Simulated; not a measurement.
AlNi$_{3}$

```yaml
crystal:
  lattice:
    - [3.52305, 0.00000, 0.00000]
    - [0.00000, 3.52305, 0.00000]
    - [0.00000, 0.00000, 3.52305]
  atoms:
    - { symbol: Ni, position: [0.50000, 0.50000, 0.00000] }
    - { symbol: Ni, position: [0.50000, 0.00000, 0.50000] }
    - { symbol: Ni, position: [0.00000, 0.50000, 0.50000] }
    - { symbol: Al, position: [0.00000, 0.00000, 0.00000] }
```

Space group Pm-3m (the run itself found Pmmm); a cell that goes back to a database of computed crystals (as listed there, or changed since), not necessarily the ambient phase; the program warned that a starting moment wasn't kept; spin-polarised.

Level of theory: Kohn-Sham DFT of a periodic cell, PBEsol, built-in PAW.

**What can the converged valence pseudo-density and electron localisation function tell about the bonding?**

Al–Ni (2.49 Å): ρ at the midpoint is about 0.3 e/Å³; the ELF is about 0.35 at the midpoint.

**Does the calculation give a band gap?**

It is metallic or semimetallic at this level of theory: no gap opens.

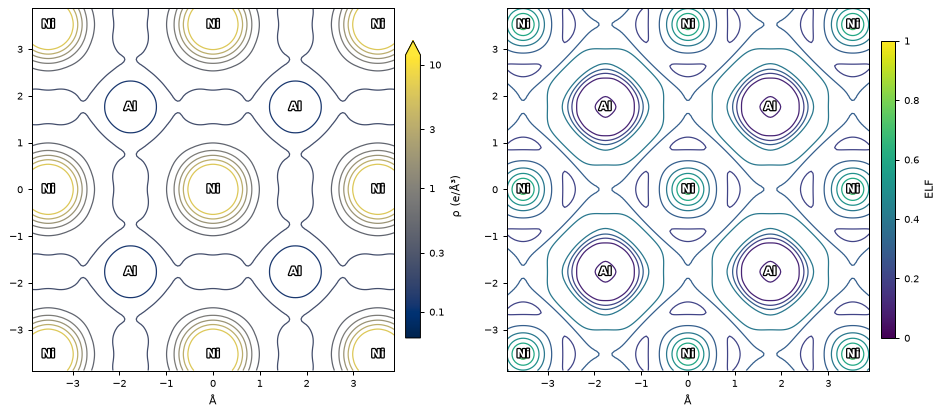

Computed valence pseudo-density and electron localisation function on the (100) plane of the conventional cell, in this order. 

Cost: the PBEsol single point behind this (4 atoms in its input) took 19 s of wall time on 2 threads of Arm Neoverse V2, with a peak memory of 0.6 GiB. Command: `dft run input.yaml --threads 2 --pin off --max-ram 5632MiB --backend cpu --events-out ev --progress --plain --runs-dir out`. The host was shared with other jobs. The program was a development build.
